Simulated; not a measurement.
TaW (interface cell)

```
CELL_PARAMETERS angstrom
2.87416 0.00000 -0.00001
-0.95805 2.70978 -0.00001
7.66773 10.84380 17.97018
ATOMIC_POSITIONS crystal
Ta 0.39311 0.39311 0.02660
Ta 0.37165 0.37165 0.15698
Ta 0.34925 0.34925 0.28759
Ta 0.32778 0.32778 0.41798
W 0.33064 0.33064 0.54227
W 0.35165 0.35165 0.66200
W 0.36925 0.36925 0.78258
W 0.39026 0.39026 0.90231
```

Computed pressure about −5 GPa in this cell.

The calculation used DFT PBE, scalar-relativistic, plane waves, PAW.

What can the converged valence pseudo-density and electron localisation function tell about the bonding?

W–W (2.72 Å): ρ at the midpoint is about 0.44 e/Å³; the ELF is about 0.40 at the midpoint.
Ta–W (2.78 Å): the density is about 0.37 e/Å³ at the midpoint; the ELF is about 0.35 at the midpoint.
Ta–Ta (2.87 Å): the density is about 0.3 e/Å³ at the midpoint; the ELF is about 0.30 at the midpoint (no localised pair shows between them).
W–W (2.87 Å): ρ at the midpoint is about 0.34 e/Å³; the ELF is about 0.35 at the midpoint.

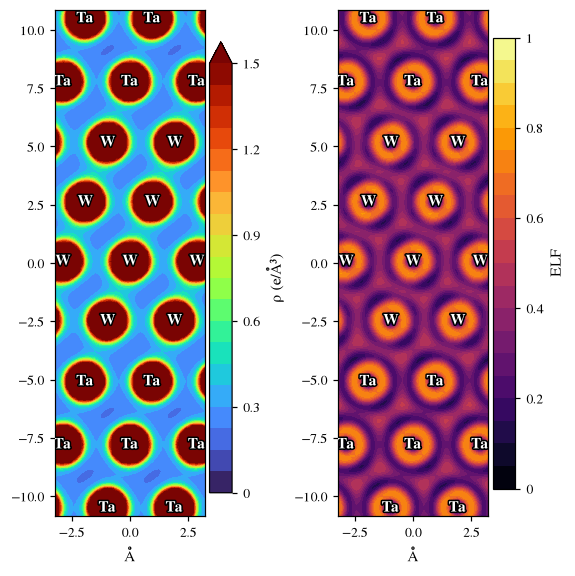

Computed valence pseudo-density and electron localisation function on the (010) plane of the calculation cell, in this order. 

The density is the valence pseudo-density of a PAW calculation; it isn't the true density close to the nuclei.

Timing: the PBE cell relaxation behind this (8 atoms in its input) needed 4.5 min of wall time on one thread of Intel Xeon Platinum 8488C (Sapphire Rapids), with a peak memory of 0.9 GiB. Command: `dft run input.yaml --threads 1 --pin off --max-ram 2560MiB --backend cpu --events-out ev --progress --plain --runs-dir out`. The host was shared, so the time is rough. The program was a development build.
